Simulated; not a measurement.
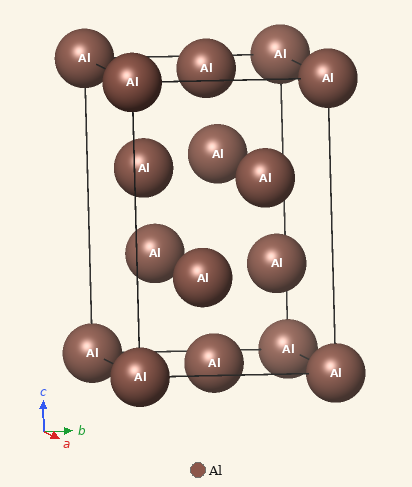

Spheres-only representation of a periodic structure, projected slightly off an axis. Thin lines show the unit cell, with boundary atoms drawn in all their periodic places.

The cell is given by a = 2.81 Å, b = 5.17 Å, c = 7.16 Å, α = 94.27°, β = 93.72°, γ = 90.64°.

How many atoms does the box hold, once sharing is allowed for?

6 (aluminium), counting shared atoms by their share.

Identify the parent structure behind the distortion.

Strictly the space group is P-1 (No. 2, within 0.01 Å). It is a distorted form of a face-centred cubic structure, space group Fm-3m (No. 225) within 0.60 Å: face-centred cubic (Cu type).

The cell started as a structure based on an entry of the Crystallography Open Database. It was relaxed with DFT PBE, scalar-relativistic, plane waves, PAW under a constraint or pressure on the cell, so some stress remains.

The PBE cell relaxation behind this (6 atoms in its input) needed 16 s on 4 threads of Intel Xeon Platinum 8488C (Sapphire Rapids), with a peak memory of 0.69 GiB. The host was shared, so the time is rough. The program was a development build.
